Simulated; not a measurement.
## Two runs on GeSb$_{4}$Te$_{7}$

System: GeSb$_{4}$Te$_{7}$ (12 atoms in the cell).
Method of the first run: DFT LDA, scalar-relativistic, plane waves, PAW, no spin polarisation.

The structure derives from a Materials Project entry. Text and figures count atoms from 1; the logs count them from 0 in places.

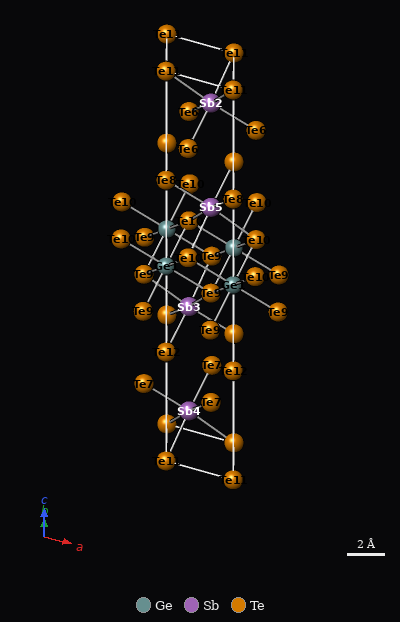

Fig. 1: The input geometry (ball-and-stick view of the cell of the calculation, seen at an oblique angle; bonded neighbours outside the cell are drawn too; atoms are numbered from 1 in the order of the input). An atom can appear more than once, as a periodic image. Near neighbours in the periodic cell (some may lie outside the picture): Ge has 6 Te at 3.02 Å; Sb has 6 Te at 3.02 to 3.21 Å; Te has 3 Sb at 3.02 Å; Te has 3 Ge at 3.02 Å and 3 Sb at 3.21 Å; Te has 6 Sb at 3.20 Å.

## Input, the first run
```yaml
crystal:
  lattice:
    - [4.3204006996, 0.0, 0.0]
    - [-2.1602003498, 3.7415767604, 0.0]
    - [0.0, 0.0, 24.5697561422]
  atoms:
    - { symbol: Ge, position: [0.0, 0.0, 0.5] }
    - { symbol: Sb, position: [0.6666666667, 0.3333333333, 0.9187156008] }
    - { symbol: Sb, position: [0.3333333333, 0.6666666667, 0.3488175095] }
    - { symbol: Sb, position: [0.3333333333, 0.6666666667, 0.0812843992] }
    - { symbol: Sb, position: [0.6666666667, 0.3333333333, 0.6511824905] }
    - { symbol: Te, position: [0.3333333333, 0.6666666667, 0.8491992847] }
    - { symbol: Te, position: [0.6666666667, 0.3333333333, 0.1508007153] }
    - { symbol: Te, position: [0.0, 0.0, 0.7204257125] }
    - { symbol: Te, position: [0.6666666667, 0.3333333333, 0.4310324052] }
    - { symbol: Te, position: [0.3333333333, 0.6666666667, 0.5689675948] }
    - { symbol: Te, position: [0.0, 0.0, 0.0] }
    - { symbol: Te, position: [0.0, 0.0, 0.2795742875] }
basis:
  ecutwfc: 420
kpoints:
  mp_grid: { grid: [12, 12, 2] }
  band_path:
    path:
      - [[0.0, 0.0, 0.0], [0.5, 0.0, 0.0], [0.33333333, 0.33333333, 0.0], [0.0, 0.0, 0.0], [0.0, 0.0, 0.5], [0.5, 0.0, 0.5], [0.33333333, 0.33333333, 0.5], [0.0, 0.0, 0.5]]
      - [[0.5, 0.0, 0.5], [0.5, 0.0, 0.0]]
      - [[0.33333333, 0.33333333, 0.5], [0.33333333, 0.33333333, 0.0]]
    npoints: 10
hamiltonian:
  xc: lda
scf:
  occupations: { method: gaussian, width: 0.02 }
  n_extra_bands: 30
output:
  forces: true
  stress: true
  eigenvalues: true
  populations: true
  dos: { projected: true, de: 0.02, nscf_kmesh: { grid: [18, 18, 3] } }
  bader: false
  write_density: true
  write_potential: true
  elf: true
  volumetric_format: npy
```

Command:
```bash
dft run input.yaml --threads 4 --pin off --max-ram 10240MiB --backend cpu --events-out ev --progress --plain --runs-dir out
```

Hardware: 4 threads of Intel Xeon @ 2.50GHz (Skylake/Cascade Lake), 189 GiB of memory available, shared host.

## Output, shortened to warnings, some set-up lines, iterations and results (the first run)
```
Basis set: ecut = 420 eV, 7733 PW (Γ)
Symmetry: 12 space group operations
k-points: 38 of 288
Initial density: superposition of atomic densities (neutral atoms: chi_scale 0, normalization atom), corrected by the library's trained network
[...]
SCF iter   1: F=—  HF=-77350.358628 eV  |F-HF|=—  |Δ(HF+E_count)|=         —  Δρ=4.87e-3  dr2=7.85e-2  ethr=1.77e-3  ⟨swp⟩=6.6  Hψ=19062  notcnv=0  defer=427
SCF iter   2: F=—  HF=-77350.338606 eV  |F-HF|=—  |Δ(HF+E_count)|=   2.00e-2  Δρ=2.76e-3  dr2=1.46e-1  ethr=4.22e-5  ⟨swp⟩=2.9  Hψ=6873  notcnv=0  defer=891
SCF iter   3: F=—  HF=-77350.338408 eV  |F-HF|=—  |Δ(HF+E_count)|=   1.98e-4  Δρ=1.95e-3  dr2=1.86e-1  ethr=4.22e-5  ⟨swp⟩=3.6  Hψ=4899  notcnv=0  defer=891
SCF iter   4: F=—  HF=-77350.328173 eV  |F-HF|=—  |Δ(HF+E_count)|=   1.02e-2  Δρ=1.17e-3  dr2=2.88e-3  ethr=4.22e-5  ⟨swp⟩=1.9  Hψ=5524  notcnv=0  defer=879
SCF iter   5: F=—  HF=-77350.327315 eV  |F-HF|=—  |Δ(HF+E_count)|=   8.58e-4  Δρ=2.02e-4  dr2=5.47e-4  ethr=1.55e-6  ⟨swp⟩=2.0  Hψ=5048  notcnv=0  defer=879
SCF iter   6: F=—  HF=-77350.327243 eV  |F-HF|=—  |Δ(HF+E_count)|=   7.19e-5  Δρ=5.83e-5  dr2=5.74e-5  ethr=2.94e-7  ⟨swp⟩=2.0  Hψ=4411  notcnv=0  defer=879
SCF iter   7: F=—  HF=-77350.327330 eV  |F-HF|=—  |Δ(HF+E_count)|=   8.74e-5  Δρ=2.95e-5  dr2=3.68e-6  ethr=3.08e-8  ⟨swp⟩=2.0  Hψ=4298  notcnv=0  defer=879
SCF iter   8: F=—  HF=-77350.327330 eV  |F-HF|=—  |Δ(HF+E_count)|=   1.20e-7  Δρ=1.22e-5  dr2=7.04e-7  ethr=1.98e-9  ⟨swp⟩=2.2  Hψ=5650  notcnv=0  defer=879
SCF iter   9: F=-77350.327330 eV  HF=-77350.327330 eV  |F-HF|=9.69e-9  |Δ(HF+E_count)|=   6.45e-8  Δρ=2.62e-6  dr2=4.71e-8  ethr=5.38e-11  ⟨swp⟩=18.2  Hψ=41738  notcnv=0
SCF 1 converged in 9 iterations: F = -77350.327330 eV  dr2 = 4.71e-8
NSCF: frozen V_eff on 93 k-points
NSCF: frozen V_eff on 101 k-points
SCF converged after 9 iterations
Free energy (F): -77350.327330 eV
Harris-Foulkes:  -77350.327330 eV  (|F-HF|=9.69e-9)
Internal energy: -77350.327330 eV  (E = F + TS)
E sigma→0 (E₀):  -77350.327330 eV
Fermi energy:    8.243200 eV
--- Per-component energies (eV) ---
  E_band       = -2826.125814
  E_kinetic    = 2205.340105
  E_local      = -19467.656093  (includes V_loc(G=0)·N_el)
  E_nonlocal   = -256.496806
  E_hartree    = 10415.147308
  E_xc         = -1490.030396
  E_vxc        = -1183.257318  (∫ρ·V_xc dr)
  E_paw        = -51205.809246  (= ΣΔE_a)
  E_vpaw       = -4954.359433  (= ΣTr[D̂ρ^β])
  E_aug_tail   = -0.001144  (compensation charges beyond the density's cutoff)
  E_ewald      = -17559.715308
  E_core_change = 8.894249  (= ΣΔE_core)
  E_smearing   = -0.000000  (= −TS)
  E_closure    = 0.000000  (closes the sum)
  Σ components = -77350.327330   (vs F -77350.327330, Δ=0.00e0)
--- Forces (eV/Å), atoms counted from 1 ---
  atom   1  Ge    -0.00000000     0.00000000     0.00000000
  atom   2  Sb    -0.00000000    -0.00000000    -0.04592359
  atom   3  Sb     0.00000000    -0.00000000    -0.05133553
  atom   4  Sb     0.00000000     0.00000000     0.04592359
  atom   5  Sb     0.00000000     0.00000000     0.05133553
  atom   6  Te     0.00000000     0.00000000     0.21300594
  atom   7  Te    -0.00000000    -0.00000000    -0.21300594
  atom   8  Te    -0.00000000    -0.00000000    -0.21260517
  atom   9  Te     0.00000000     0.00000000     0.00878909
  atom  10  Te     0.00000000    -0.00000000    -0.00878909
  atom  11  Te    -0.00000000    -0.00000000     0.00000000
  atom  12  Te     0.00000000     0.00000000     0.21260517
  max |Σ_I F_I| component: 3.61e-18 eV/Å
--- Stress (GPa, compression-positive) ---
       -3.322974       0.000000       0.000000
        0.000000      -3.322974      -0.000000
        0.000000       0.000000      -3.451206
  P = ⅓ Tr σ = -3.3657 GPa (-33.657 kbar)
--- Löwdin populations: 12 sites ---
  site symbol       q [e]
     0     Ge     14.0656
     1     Sb     14.7192
     2     Sb     14.7171
     3     Sb     14.7192
     4     Sb     14.7171
     5     Te     16.0925
     6     Te     16.0925
     7     Te     16.0863
     8     Te     16.0405
     9     Te     16.0405
    10     Te     16.1908
    11     Te     16.0863
  spilling = 0.002324 (of n_electrons = 186.000000)
```

The second run used a changed input.

## The two runs side by side

| quantity | the first run | the second run |
| --- | --- | --- |
| outcome | converged | converged |
| free energy per atom (eV) | −6445.8606 | −6591.1759 |
| gap on the mesh (eV) | 0.32 | 0.37 |
| pressure (GPa) | −3.37 | 0.01 |
| largest force (eV/Å) | 0.213 | 0.002 |
| SCF iterations | 9 | 9 |
| irreducible k-points | 38 | 38 |
| plane waves at Γ | 7733 | 7733 |
| wall time (shared host) | 4.1 min | 3.8 min |

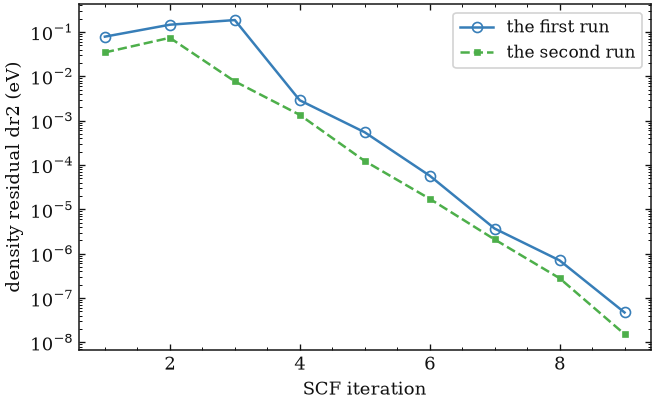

Fig. 2: Convergence of the two runs: density residual dr2 against the SCF iteration. The first run takes 9 iterations in all, and the second run takes 9.

Which change of the input explains these differences?

The change (lines with − go, lines with + come):
```diff
-  xc: lda
+  xc: pbe
```

The total energies belong to different methods, so their difference says nothing on which is more stable or more accurate. The gap on the mesh goes from 0.32 to 0.37 eV. The pressure goes from −3.37 to 0.01 GPa. The largest force goes from 0.213 to 0.002 eV/Å. The functional changes from LDA to PBE. Along LDA, PBEsol, PBE and RPBE the binding weakens and the preferred volume grows, so the same cell is under more pressure with the later ones. The number of SCF iterations is the same.

## Output, shortened to warnings, some set-up lines, iterations and results (the second run)
```
Basis set: ecut = 420 eV, 7733 PW (Γ), exchange–correlation on 60×60×360 points (8 copies of the dense FFT grid, shifted against one another)
Symmetry: 12 space group operations
k-points: 38 of 288
Initial density: superposition of atomic densities (neutral atoms: chi_scale 0, normalization atom), corrected by the library's trained network
[...]
SCF iter   1: F=—  HF=-79094.118876 eV  |F-HF|=—  |Δ(HF+E_count)|=         —  Δρ=1.18e-3  dr2=3.46e-2  ethr=1.77e-3  ⟨swp⟩=6.6  Hψ=19130  notcnv=0  defer=433
SCF iter   2: F=—  HF=-79094.113646 eV  |F-HF|=—  |Δ(HF+E_count)|=   5.23e-3  Δρ=1.04e-3  dr2=7.40e-2  ethr=1.86e-5  ⟨swp⟩=3.6  Hψ=9377  notcnv=0  defer=884
SCF iter   3: F=—  HF=-79094.110156 eV  |F-HF|=—  |Δ(HF+E_count)|=   3.49e-3  Δρ=4.99e-4  dr2=7.70e-3  ethr=1.86e-5  ⟨swp⟩=2.0  Hψ=4593  notcnv=0  defer=884
SCF iter   4: F=—  HF=-79094.110283 eV  |F-HF|=—  |Δ(HF+E_count)|=   1.27e-4  Δρ=3.01e-4  dr2=1.35e-3  ethr=4.14e-6  ⟨swp⟩=2.0  Hψ=4253  notcnv=0  defer=884
SCF iter   5: F=—  HF=-79094.110366 eV  |F-HF|=—  |Δ(HF+E_count)|=   8.38e-5  Δρ=1.13e-4  dr2=1.23e-4  ethr=7.27e-7  ⟨swp⟩=2.0  Hψ=4350  notcnv=0  defer=884
SCF iter   6: F=—  HF=-79094.110401 eV  |F-HF|=—  |Δ(HF+E_count)|=   3.47e-5  Δρ=5.84e-5  dr2=1.73e-5  ethr=6.60e-8  ⟨swp⟩=2.0  Hψ=4508  notcnv=0  defer=884
SCF iter   7: F=—  HF=-79094.110479 eV  |F-HF|=—  |Δ(HF+E_count)|=   7.75e-5  Δρ=1.76e-5  dr2=2.09e-6  ethr=9.32e-9  ⟨swp⟩=2.4  Hψ=6876  notcnv=0  defer=887
SCF iter   8: F=—  HF=-79094.110480 eV  |F-HF|=—  |Δ(HF+E_count)|=   1.41e-6  Δρ=7.49e-6  dr2=2.79e-7  ethr=1.13e-9  ⟨swp⟩=2.0  Hψ=5231  notcnv=0  defer=887
SCF iter   9: F=-79094.110480 eV  HF=-79094.110480 eV  |F-HF|=2.27e-8  |Δ(HF+E_count)|=   4.18e-7  Δρ=1.84e-6  dr2=1.53e-8  ethr=5.38e-11  ⟨swp⟩=20.5  Hψ=41270  notcnv=0
SCF 1 converged in 9 iterations: F = -79094.110480 eV  dr2 = 1.53e-8
NSCF: frozen V_eff on 93 k-points
NSCF: frozen V_eff on 101 k-points
SCF converged after 9 iterations
Free energy (F): -79094.110480 eV
Harris-Foulkes:  -79094.110480 eV  (|F-HF|=2.27e-8)
Internal energy: -79094.110480 eV  (E = F + TS)
E sigma→0 (E₀):  -79094.110480 eV
Fermi energy:    8.615897 eV
--- Per-component energies (eV) ---
  E_band       = -2777.709366
  E_kinetic    = 2191.623076
  E_local      = -19387.168626  (includes V_loc(G=0)·N_el)
  E_nonlocal   = -314.267932
  E_hartree    = 10417.114444
  E_xc         = -1495.992766
  E_vxc        = -1173.238765  (∫ρ·V_xc dr)
  E_paw        = -52945.702339  (= ΣΔE_a)
  E_vpaw       = -4928.879484  (= ΣTr[D̂ρ^β])
  E_aug_tail   = -0.001029  (compensation charges beyond the density's cutoff)
  E_ewald      = -17559.715308
  E_smearing   = -0.000000  (= −TS)
  E_closure    = -0.000000  (closes the sum)
  Σ components = -79094.110480   (vs F -79094.110480, Δ=0.00e0)
--- Forces (eV/Å), atoms counted from 1 ---
  atom   1  Ge    -0.00000000    -0.00000000     0.00000000
  atom   2  Sb     0.00000000    -0.00000000    -0.00052907
  atom   3  Sb    -0.00000000    -0.00000000     0.00055759
  atom   4  Sb     0.00000000     0.00000000     0.00052907
  atom   5  Sb     0.00000000     0.00000000    -0.00055759
  atom   6  Te    -0.00000000     0.00000000    -0.00060141
  atom   7  Te    -0.00000000    -0.00000000     0.00060141
  atom   8  Te     0.00000000    -0.00000000     0.00153261
  atom   9  Te    -0.00000000     0.00000000     0.00007314
  atom  10  Te     0.00000000    -0.00000000    -0.00007314
  atom  11  Te     0.00000000     0.00000000     0.00000000
  atom  12  Te     0.00000000     0.00000000    -0.00153261
  max |Σ_I F_I| component: 4.63e-18 eV/Å
--- Stress (GPa, compression-positive) ---
        0.004351       0.000000       0.000000
        0.000000       0.004351      -0.000000
        0.000000      -0.000000       0.006808
  P = ⅓ Tr σ = 0.0052 GPa (0.052 kbar)
--- Löwdin populations: 12 sites ---
  site symbol       q [e]
     0     Ge     14.0557
     1     Sb     14.6987
     2     Sb     14.6973
     3     Sb     14.6987
     4     Sb     14.6973
     5     Te     16.1019
     6     Te     16.1019
     7     Te     16.0955
     8     Te     16.0497
     9     Te     16.0497
    10     Te     16.2034
    11     Te     16.0955
  spilling = 0.002444 (of n_electrons = 186.000000)
```

For both runs: Spin-orbit coupling is left out, which matters for Sb and Te.
